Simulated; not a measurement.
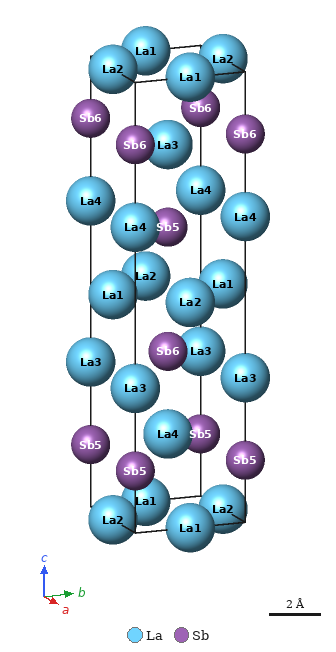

Reference structure: solid La2Sb (built on the La2Sb-type type). The picture is a spheres-only view of the conventional cell (2 times the calculation's cell), seen slightly off an axis. Lengths and directions refer to the drawn axes.

These are results of DFT PBE, scalar-relativistic, plane waves, PAW, not measurements. Settings: plane-wave cutoff 420 eV; k-point mesh 8 × 8 × 8; occupations gaussian; smearing width 0.05 eV; no spin polarisation.

Now this is done to it. The cell is strained by −2.0 % along c and none across it (volume −2.0 %), the atoms keeping their fractional coordinates. No relaxation follows.

What does the calculation give for the changed structure?

The energy rises by 4.6 meV per atom. Pressure: 0.0 GPa before, 1.2 GPa after. The principal stresses (compression positive) are 2.3 GPa along c and 0.6 GPa across it. The largest forces, 0.077 eV/Å, act on La3 and La4; on La3 it points along +c. It is metallic before and after. Near-neighbour distances before and after: La–Sb 3.339 → 3.272 Å, La–Sb 3.427 → 3.391 Å. The space group stays I4/mmm (No. 139).

Drawn alike, the variant:

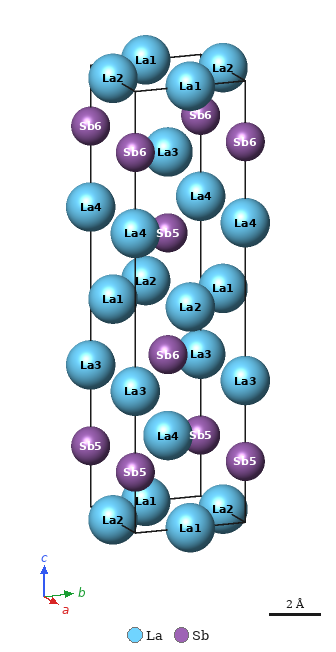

Wall time of the runs with 6 atoms in the input: PBE single point, 27 s; PBE cell relaxation, 1.9 min. They ran on 4 threads of AMD EPYC (Zen 3). The times give a sense of scale, and aren't a controlled comparison. The hosts were shared, so the times are rough. The program was a development build.
